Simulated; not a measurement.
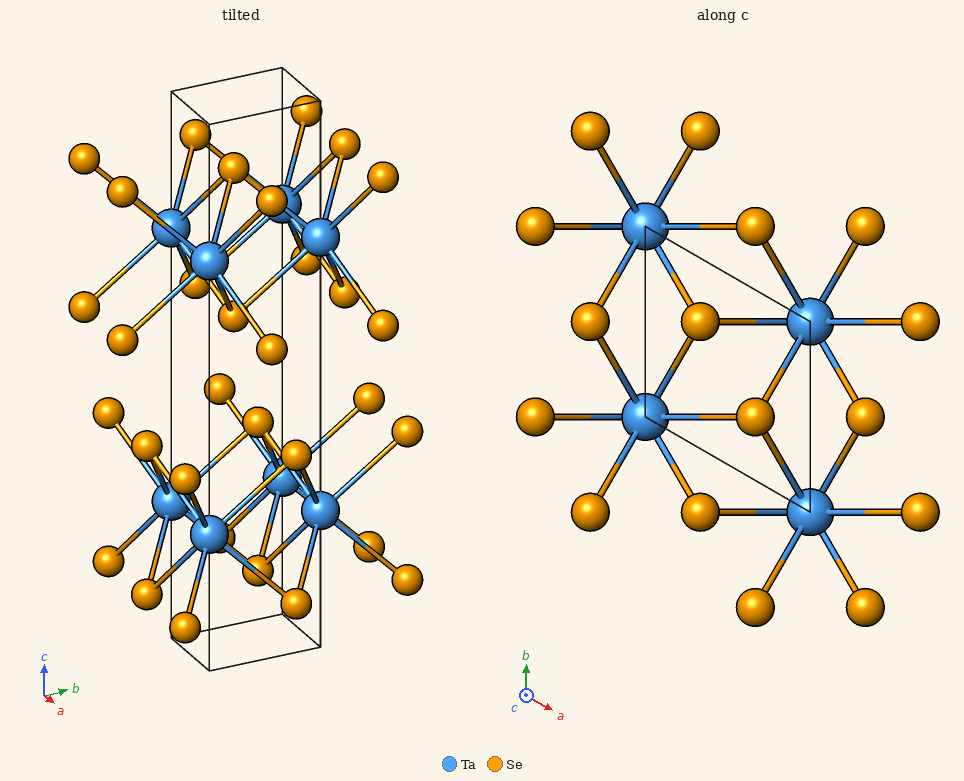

An orthographic ball-and-stick view of the structure, slightly off an axis and along the c axis. The edges of the conventional unit cell are marked. Some neighbours outside the box are added. Cell: a = 3.43 Å, b = 3.43 Å, c = 12.36 Å, α = 90.00°, β = 90.00°, γ = 120.00°.

The model was built from a structure as deposited in the Crystallography Open Database. Earlier steps of the study may have refined or changed the cell and positions. It went into a calculation with the program.

> Describe the arrangement of the atoms.

The structure is one of TaSe2. The structure has P6_3/mmc (No. 194) symmetry and a primitive hexagonal lattice. It adopts the structure known as 2H-NbSe₂ type. Cell content: 2 Ta, 4 Se, that is 2 formula units. Around each Ta lie six Se in a trigonal prismatic arrangement at about 2.6 Å. Se bonds to three Ta in a trigonal pyramidal arrangement at about 2.6 Å. Some metal-metal contacts may not be counted. The contacts within bonding distance build TaSe2 layers parallel to (001).

Calculation details: DFT r2SCAN, scalar-relativistic, plane waves, PAW; an energy cutoff of 500 eV, 12×12×4 k-mesh, Gaussian smearing of 0.1 eV, no spin polarisation.

> Classify it as metallic or gapped, with the value.

No gap: in this calculation bands cross the Fermi level.

> Predict the Bader charges.

Ta +1.62 e; Se -0.81 e.

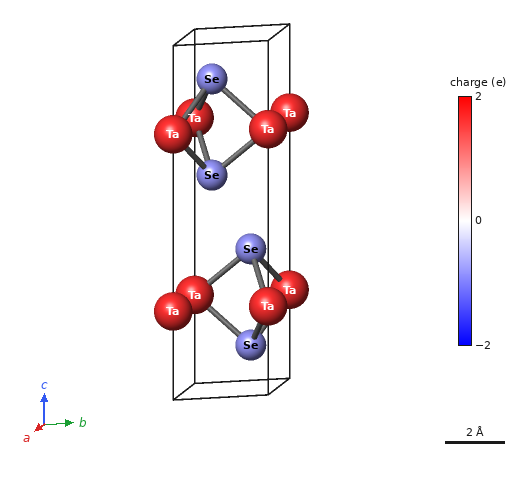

The atoms coloured by those charges. The run's cell of 6 atoms is drawn.

> Are forces and stress small enough to call this relaxed?

No. The largest force is 0.36 eV/Å, on Se. The pressure is 2.4 GPa, so the cell would expand.

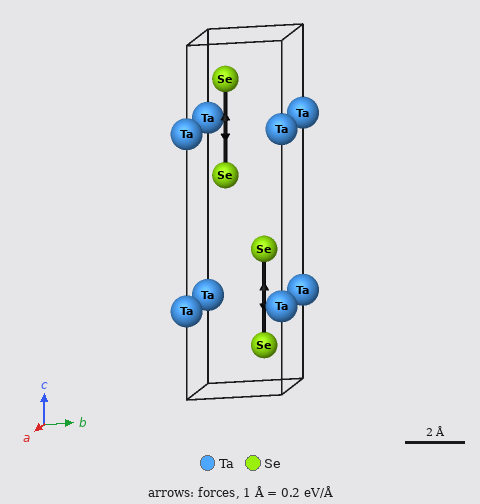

The forces as arrows. The run's cell of 6 atoms is drawn.

Cost: the r2SCAN single point behind this (6 atoms in its input) took 4.8 min on one thread of Intel Xeon Platinum 8259CL (Skylake/Cascade Lake). Command: `dft run input.yaml --threads 1 --pin off --max-ram 2560MiB --backend cpu --events-out ev --progress --plain --runs-dir out`. The host was shared with other jobs. The program was a development build.
